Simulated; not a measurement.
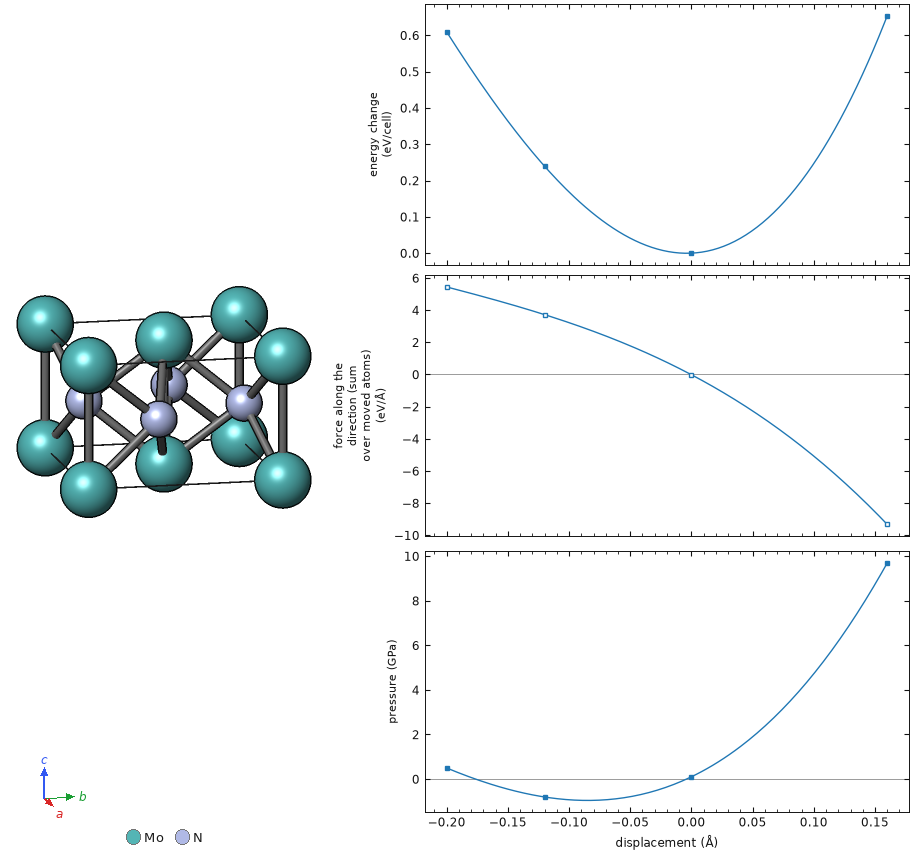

The figure shows the energy change, force along the direction (sum over moved atoms) and pressure against displacement for MoN₂, space group P4/mbm (No. 127). The cell is drawn beside the plot.

Structure:
```
CELL_PARAMETERS angstrom
4.28665 0.00000 0.00000
0.00000 4.28665 0.00000
0.00000 0.00000 2.72843
ATOMIC_POSITIONS crystal
Mo 0.50000 0.50000 0.00000
Mo 0.00000 0.00000 0.00000
N 0.88730 0.38730 0.50000
N 0.11270 0.61270 0.50000
N 0.38730 0.11270 0.50000
N 0.61270 0.88730 0.50000
```

Computed with an electronic-structure code: one atom of a crystal moved along a line, all else fixed, by plane-wave density functional theory with PAW datasets, free energies less that of the undisturbed cell, pressure positive in compression; scalar-relativistic. Level: PBEsol, no spin polarisation.

```csv
setting,value
wave cutoff,420 eV
k mesh,12×12×18
occupations,Gaussian
smearing width,0.15 eV
k shift,"(0, 0, 0) (mesh steps)"
start,relaxed
moved atom,3
direction,"(0.7071, 0.7071, 0) (Cartesian unit vector)"
```

Question: Is the given structure stable along this path?

Answer: Yes: the energy rises on both sides of the starting structure, which is therefore a minimum along this path.

Question: What does the force along the direction (sum over moved atoms) do across the range?

Answer: It falls from 5.4 eV/Å at displacement −0.20 Å to −9.3 eV/Å at 0.16 Å, and changes sign near 0.00 Å.

Timing: 4 of the runs behind this (PBEsol single point; inputs of 6 atoms) needed 30 to 97 s of wall time each, on one thread of Arm Neoverse V1. Launch command: `dft run input.yaml --threads 1 --pin off --max-ram 2560MiB --backend cpu --events-out ev --progress --plain --runs-dir out`. The hosts were shared, and the program was a development build.
